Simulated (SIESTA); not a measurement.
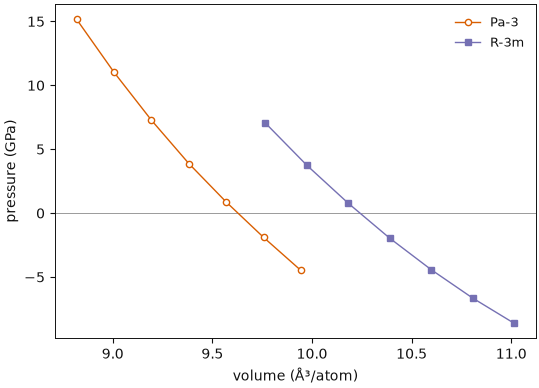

The picture above shows the pressure against volume, with one curve for each structure, for MgO₂.

Method: DFT in numerical atomic orbitals with pseudopotentials, no spin polarisation; energies at scaled volumes of the given cell, shape and fractions fixed, counted from the fit's minimum, third-order Birch-Murnaghan fit (SIESTA 5.4.2). Level: PBEsol.

| setting | value |
| --- | --- |
| occupations | Fermi–Dirac |
| smearing width | 0.05 eV |
| potentials | PseudoDojo 0.4 standard, converted to PSML, two zetas on semicore shells |

Settings that differ: Pa-3: k mesh 4×4×4; R-3m: k mesh 10×10×10.

**Order the curves by fitted equilibrium volume, smallest first.**

Pa-3 9.625, R-3m 10.237 Å³/atom.

**Order the curves by fitted bulk modulus, smallest first.**

R-3m 137.3, Pa-3 144.7 GPa.

**For Pa-3: what does the pressure do across the range?**

It falls from 15.16 GPa at volume 8.8189 Å³/atom to −4.49 GPa at 9.9447 Å³/atom, and changes sign near 9.63 Å³/atom.

**For R-3m: how does the pressure vary with volume?**

It falls from 7.04 GPa at volume 9.77 Å³/atom to −8.61 GPa at 11.01 Å³/atom, and changes sign near 10.24 Å³/atom.

Limits of the calculation: mulliken charges mean little with such far-reaching orbitals; the atomic fractions, and in a volume scan the shape, are frozen while scaling, which makes layered, chain and framework solids too stiff.

Of two timed runs behind this (PBEsol equation of state; inputs of 3 to 12 atoms), the shorter needed 4.8 min of wall time and the longer 15 min, on one thread of Arm Neoverse V1 or Intel Xeon 6975P-C (Granite Rapids). The hosts were shared, so the times are rough.
